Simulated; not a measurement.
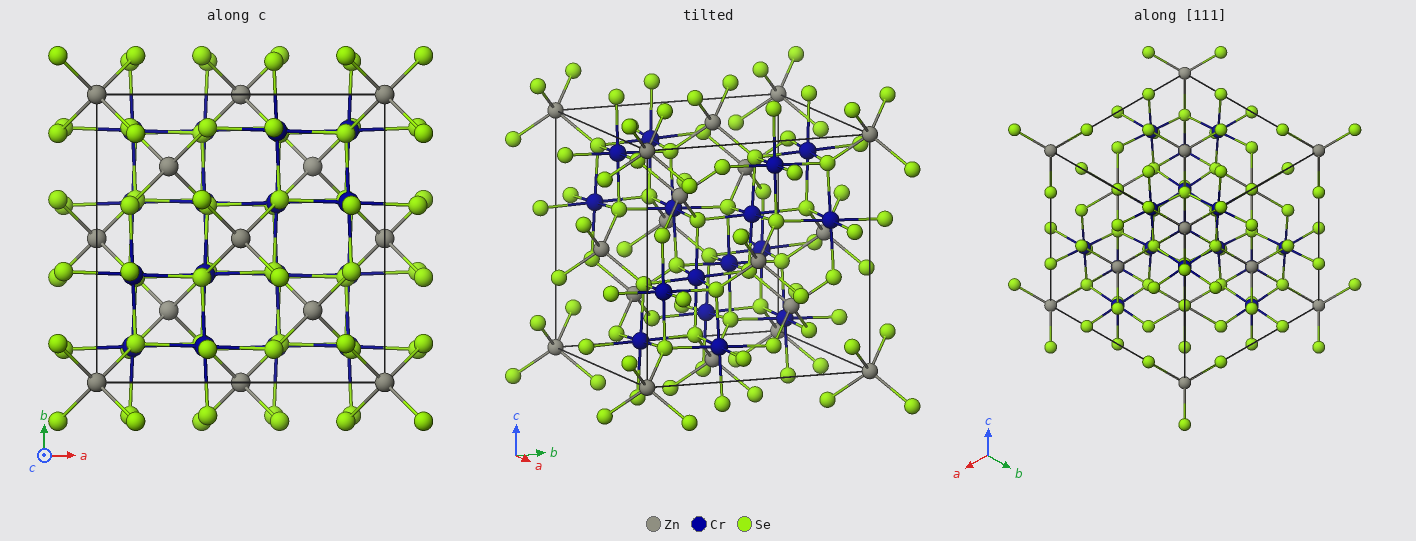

Ball-and-stick drawing of the structure, looking along the c axis, slightly off an axis and along [111]. Atoms at the boundary of the conventional unit cell (the box) are drawn once for each face, edge or corner they touch. Some neighbours outside the box are added.

The composition is ZnCr₂Se₄.

Question: Structure type?

Answer: Spinel.

Question: What lies around Cr?

Answer: Each Cr has six Se in a distorted octahedral arrangement.

Question: What does the coordination shell of Se look like?

Answer: Each Se has three Cr and one Zn.

Question: Does the bonding give isolated units, chains, sheets or a framework?

Answer: The bonds build a three-dimensional framework.

Origin of the cell: a structure as deposited in the Crystallography Open Database. The atoms were relaxed in a fixed cell with DFT, PBE, plane-wave PAW, scalar-relativistic.

Run time: a run of the calculation behind this (14 atoms in its input) took 90 s of wall time on 4 threads of AMD EPYC 7R43 (Zen 3), with a peak memory of 2.4 GiB. The host was shared, so the time is rough. The program was a development build.
